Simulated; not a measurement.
## SiC: a changed input and its effect

System: SiC (P6₃mc, 8 atoms in the cell).
Method of run A: DFT PBE, scalar-relativistic, plane waves, PAW, no spin polarisation.

The structure derives from an entry of the Crystallography Open Database. Text and figures count atoms from 1; the logs count them from 0 in places.

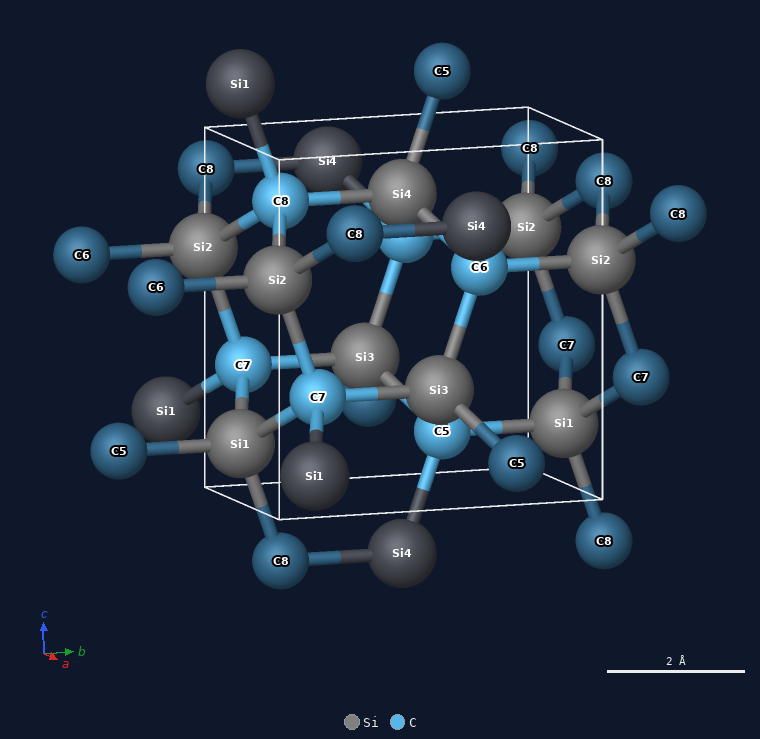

**Figure 1.** The structure as given in the input (ball-and-stick view of the cell of the calculation, seen slightly off an axis; neighbours outside the cell are drawn fainter; atoms are numbered from 1 in the order of the input). An atom can appear more than once, as a periodic image. Near neighbours in the periodic cell (some may lie outside the picture): Si has 4 C at 1.89 to 1.91 Å; C has 4 Si at 1.89 to 1.91 Å.

### The input, run A
```yaml
crystal:
  lattice:
    - [-3.0917664085, 0.0, 0.0]
    - [0.0, 0.0, -5.074021175]
    - [1.0e-10, -5.3550965047, 0.0]
  atoms:
    - { symbol: Si, position: [0.5, 0.9954364679, 0.1666666667] }
    - { symbol: Si, position: [0.0, 0.9954364679, 0.6666666667] }
    - { symbol: Si, position: [0.0, 0.4954364679, 0.3333333333] }
    - { symbol: Si, position: [0.5, 0.4954364679, 0.8333333333] }
    - { symbol: C, position: [0.5, 0.6195635321, 0.1666666667] }
    - { symbol: C, position: [0.0, 0.6195635321, 0.6666666667] }
    - { symbol: C, position: [0.0, 0.1195635321, 0.3333333333] }
    - { symbol: C, position: [0.5, 0.1195635321, 0.8333333333] }
basis:
  ecutwfc: 420
kpoints:
  mp_grid: { grid: [10, 6, 6] }
hamiltonian:
  xc: pbe
scf:
  occupations: { method: gaussian, width: 0.05 }
output:
  forces: true
  stress: true
  eigenvalues: true
  write_density: true
  write_potential: true
  elf: true
  volumetric_format: npy
```

Command:
```bash
dft run input.yaml --threads 2 --pin off --max-ram 5120MiB --backend cpu --events-out ev --progress --plain --runs-dir out
```

Hardware: 2 threads of Arm Neoverse V1, 24 GiB of memory available, shared host.

### Output, shortened to warnings, some set-up lines, iterations and results (run A)
```
Basis set: ecut = 420 eV, 1639 PW (Γ), exchange–correlation on 48×72×72 points (8 copies of the dense FFT grid, shifted against one another)
Symmetry: 8 space group operations
k-points: 96 of 360 (time reversal used)
Initial density: superposition of atomic densities (neutral atoms: chi_scale 0, normalization atom), corrected by the library's trained network
[...]
SCF iter   1: F=—  HF=-3548.618059 eV  |F-HF|=—  |Δ(HF+E_count)|=         —  Δρ=2.68e-3  dr2=6.56e-3  ethr=1.77e-3  ⟨swp⟩=6.2  Hψ=12890  notcnv=0  defer=18
SCF iter   2: F=—  HF=-3548.617923 eV  |F-HF|=—  |Δ(HF+E_count)|=   1.37e-4  Δρ=9.64e-4  dr2=5.20e-4  ethr=2.05e-5  ⟨swp⟩=2.1  Hψ=4482  notcnv=0  defer=55
SCF iter   3: F=—  HF=-3548.617934 eV  |F-HF|=—  |Δ(HF+E_count)|=   1.13e-5  Δρ=3.96e-4  dr2=5.39e-5  ethr=1.63e-6  ⟨swp⟩=2.0  Hψ=3391  notcnv=0  defer=55
SCF iter   4: F=—  HF=-3548.618152 eV  |F-HF|=—  |Δ(HF+E_count)|=   2.19e-4  Δρ=6.74e-5  dr2=1.81e-6  ethr=1.69e-7  ⟨swp⟩=2.2  Hψ=3313  notcnv=0  defer=55
SCF iter   5: F=-3548.618155 eV  HF=-3548.618155 eV  |F-HF|=4.36e-8  |Δ(HF+E_count)|=   2.90e-6  Δρ=8.48e-6  dr2=2.90e-8  ethr=5.67e-9  ⟨swp⟩=2.0  Hψ=3447  notcnv=0  defer=55
SCF iter   6: F=-3548.618155 eV  HF=-3548.618155 eV  |F-HF|=4.39e-10  |Δ(HF+E_count)|=   5.05e-8  Δρ=7.17e-7  dr2=2.50e-10  ethr=9.08e-11  ⟨swp⟩=10.2  Hψ=15078  notcnv=0
SCF 1 converged in 6 iterations: F = -3548.618155 eV  dr2 = 2.50e-10
SCF converged after 6 iterations
Free energy (F): -3548.618155 eV
Harris-Foulkes:  -3548.618155 eV  (|F-HF|=4.39e-10)
Internal energy: -3548.618155 eV  (E = F + TS)
E sigma→0 (E₀):  -3548.618155 eV
Fermi energy:    10.610939 eV
--- Per-component energies (eV) ---
  E_band       = 110.206503
  E_kinetic    = 539.966342
  E_local      = -424.803828  (includes V_loc(G=0)·N_el)
  E_nonlocal   = 206.564956
  E_hartree    = 130.658668
  E_xc         = -421.099681
  E_vxc        = -436.295941  (∫ρ·V_xc dr)
  E_paw        = -2448.050553  (= ΣΔE_a)
  E_vpaw       = -36.542349  (= ΣTr[D̂ρ^β])
  E_aug_tail   = 0.000050  (compensation charges beyond the density's cutoff)
  E_ewald      = -1131.854109
  E_smearing   = -0.000000  (= −TS)
  E_closure    = -0.000000  (closes the sum)
  Σ components = -3548.618155   (vs F -3548.618155, Δ=0.00e0)
--- Forces (eV/Å), atoms counted from 1 ---
  atom   1  Si     0.00000000    -0.00004087     0.00323746
  atom   2  Si     0.00000000    -0.00004087     0.00323746
  atom   3  Si    -0.00000000     0.00004087     0.00323746
  atom   4  Si    -0.00000000     0.00004087     0.00323746
  atom   5  C      0.00000000    -0.00006542    -0.00324203
  atom   6  C      0.00000000    -0.00006542    -0.00324203
  atom   7  C     -0.00000000     0.00006542    -0.00324203
  atom   8  C     -0.00000000     0.00006542    -0.00324203
  max |Σ_I F_I| component: 1.83e-5 eV/Å
--- Stress (GPa, compression-positive) ---
        0.044887       0.000000       0.000000
        0.000000       0.041864      -0.000000
        0.000000      -0.000000       0.022251
  P = ⅓ Tr σ = 0.0363 GPa (0.363 kbar)
```

For run B the input was changed thus:
```diff
+  dispersion: d3bjatm
+  mixing: { preconditioner: ldos }
+  initial_density: { chi_scale: 0.0 }
-  write_density: true
-  write_potential: true
-  elf: true
-  volumetric_format: npy
```

How does run B compare with run A?

The total energies belong to different models, so their difference says nothing on which is more stable or more accurate. The pressure goes from 0.04 to −3.97 GPa. The dispersion correction adds attraction between all atoms, which pulls the cell inwards and lowers the pressure. The SCF takes 8 iterations against 6. The two runs start from different initial densities, which also moves the count.

### Output, shortened to warnings, some set-up lines, iterations and results (run B)
```
Basis set: ecut = 420 eV, 1639 PW (Γ), exchange–correlation on 48×72×72 points (8 copies of the dense FFT grid, shifted against one another)
Symmetry: 8 space group operations
k-points: 96 of 360 (time reversal used)
Initial density: superposition of atomic densities (chi_scale 0, normalization cell)
[...]
SCF iter   1: F=—  HF=-3557.844975 eV  |F-HF|=—  |Δ(HF+E_count)|=         —  Δρ=1.50e-1  dr2=2.32e1  ethr=3.10e-3  ⟨swp⟩=6.2  Hψ=12364  notcnv=0  defer=1
SCF iter   2: F=—  HF=-3564.022348 eV  |F-HF|=—  |Δ(HF+E_count)|=    6.18e0  Δρ=2.03e-1  dr2=3.89e1  ethr=3.10e-3  ⟨swp⟩=5.1  Hψ=8412  notcnv=0  defer=303
SCF iter   3: F=—  HF=-3551.398467 eV  |F-HF|=—  |Δ(HF+E_count)|=    1.26e1  Δρ=4.63e-2  dr2=1.71e0  ethr=3.10e-3  ⟨swp⟩=3.6  Hψ=6150  notcnv=0  defer=313
SCF iter   4: F=—  HF=-3550.855263 eV  |F-HF|=—  |Δ(HF+E_count)|=   5.43e-1  Δρ=6.01e-3  dr2=2.04e-2  ethr=3.10e-3  ⟨swp⟩=2.3  Hψ=4248  notcnv=0  defer=224
SCF iter   5: F=—  HF=-3550.848250 eV  |F-HF|=—  |Δ(HF+E_count)|=   7.01e-3  Δρ=1.61e-3  dr2=1.41e-3  ethr=6.38e-5  ⟨swp⟩=2.6  Hψ=4124  notcnv=0  defer=226
SCF iter   6: F=—  HF=-3550.847762 eV  |F-HF|=—  |Δ(HF+E_count)|=   4.88e-4  Δρ=7.22e-5  dr2=2.35e-6  ethr=4.41e-6  ⟨swp⟩=2.0  Hψ=3327  notcnv=0  defer=130
SCF iter   7: F=—  HF=-3550.847880 eV  |F-HF|=—  |Δ(HF+E_count)|=   1.18e-4  Δρ=1.42e-5  dr2=1.43e-7  ethr=3.13e-10  ⟨swp⟩=11.4  Hψ=13305  notcnv=0
SCF iter   8: F=-3550.847880 eV  HF=-3550.847880 eV  |F-HF|=2.78e-10  |Δ(HF+E_count)|=   7.08e-9  Δρ=2.57e-6  dr2=3.98e-9  ethr=3.13e-10  ⟨swp⟩=4.3  Hψ=7152  notcnv=0
SCF 1 converged in 8 iterations: F = -3550.847880 eV  dr2 = 3.98e-9
SCF converged after 8 iterations
Free energy (F): -3550.847880 eV
Harris-Foulkes:  -3550.847880 eV  (|F-HF|=2.78e-10)
Internal energy: -3550.847880 eV  (E = F + TS)
E sigma→0 (E₀):  -3550.847880 eV
Fermi energy:    10.610921 eV
--- Per-component energies (eV) ---
  E_band       = 110.206110
  E_kinetic    = 539.966110
  E_local      = -424.803419  (includes V_loc(G=0)·N_el)
  E_nonlocal   = 206.565034
  E_hartree    = 130.658380
  E_xc         = -421.099670
  E_vxc        = -436.295918  (∫ρ·V_xc dr)
  E_paw        = -2448.050531  (= ΣΔE_a)
  E_vpaw       = -36.542339  (= ΣTr[D̂ρ^β])
  E_aug_tail   = 0.000050  (compensation charges beyond the density's cutoff)
  E_ewald      = -1131.854109
  E_disp       = -2.229725  (pairwise vdW)
  E_smearing   = -0.000000  (= −TS)
  E_closure    = 0.000000  (closes the sum)
  Σ components = -3550.847880   (vs F -3550.847880, Δ=0.00e0)
--- Forces (eV/Å), atoms counted from 1 ---
  atom   1  Si     0.00000000    -0.00004128     0.00391416
  atom   2  Si     0.00000000    -0.00004128     0.00391416
  atom   3  Si    -0.00000000     0.00004128     0.00391416
  atom   4  Si    -0.00000000     0.00004128     0.00391416
  atom   5  C      0.00000000    -0.00007020    -0.00389434
  atom   6  C      0.00000000    -0.00007020    -0.00389434
  atom   7  C     -0.00000000     0.00007020    -0.00389434
  atom   8  C     -0.00000000     0.00007020    -0.00389434
  max |Σ_I F_I| component: 7.93e-5 eV/Å
--- Stress (GPa, compression-positive) ---
       -3.978864       0.000000       0.000000
        0.000000      -3.981856      -0.000000
       -0.000000      -0.000000      -3.945318
  P = ⅓ Tr σ = -3.9687 GPa (-39.687 kbar)
```

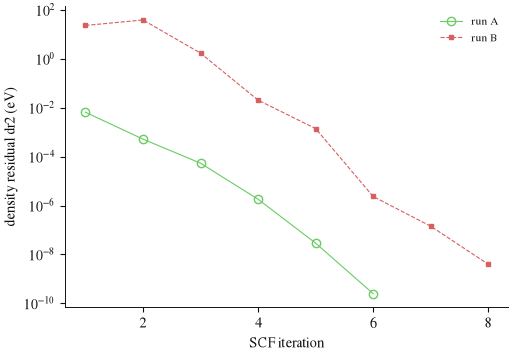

**Figure 2.** Convergence of the two runs: density residual dr2 against the SCF iteration. Run A takes 6 iterations in all, and run B takes 8.

### The two runs side by side

```csv
quantity,run A,run B
outcome,converged,converged
free energy per atom (eV),−443.5773,−443.8560
gap on the mesh (eV),2.35,2.35
pressure (GPa),0.04,−3.97
largest force (eV/Å),0.003,0.004
SCF iterations,6,8
irreducible k-points,96,96
plane waves at Γ,1639,1639
wall time (shared host),12 s,13 s
```
